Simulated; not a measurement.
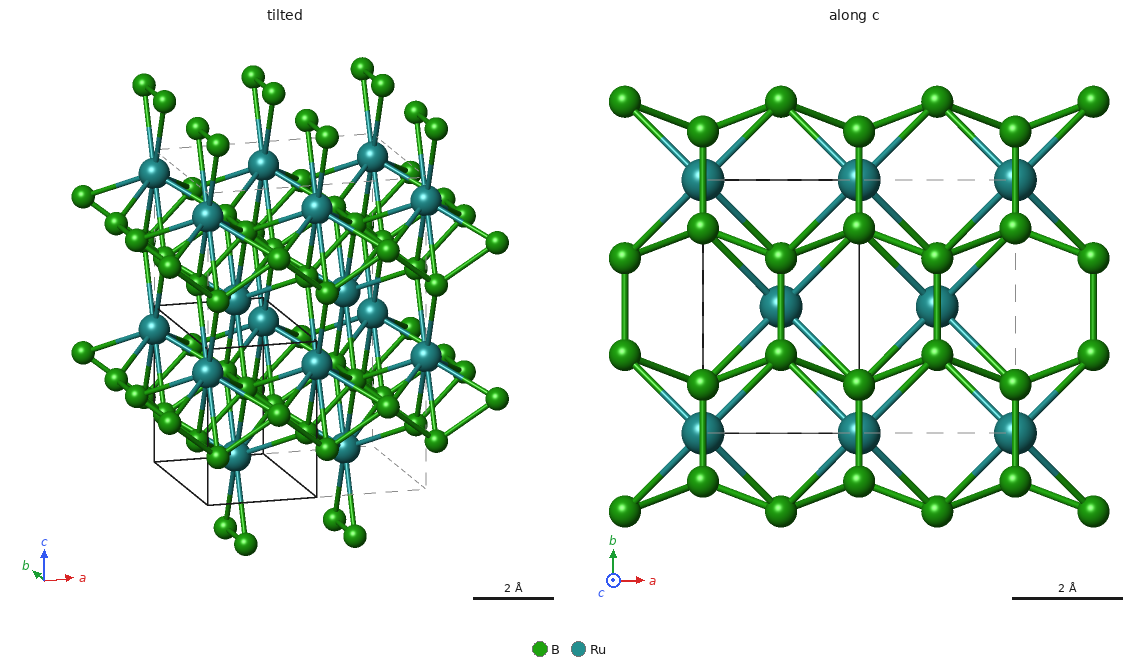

Ball-and-stick drawing of the structure, looking slightly off an axis and along the c axis. The solid frame is a single conventional unit cell within a 2×1×2 block. Some atoms of the next cells are drawn as well.

In words:

Formula: B2Ru. The atoms follow space group Pmmn (No. 59); the Bravais lattice is primitive orthorhombic. With Z = 2, the cell contains 4 B, 2 Ru. Numbers of contacts at bonding distance: B 7 and Ru 8. Some metal-metal contacts may not be counted.

The structure comes from a structure as deposited in the Crystallography Open Database. Earlier steps of the study may have refined or changed the cell and positions. It was run through an electronic-structure code as a DFT input.

At this level of theory the cell isn't at rest (stretched, at -5 GPa), so its distances can differ from those at equilibrium, the more so the softer the solid.

Time and hardware: a run of the PBEsol single point behind this (6 atoms in its input) needed 4.2 s of wall time on one thread of Intel Xeon Platinum 8259CL (Skylake/Cascade Lake), with a peak memory of 0.4 GiB. The host was shared, so the time is rough. The program was a development build.
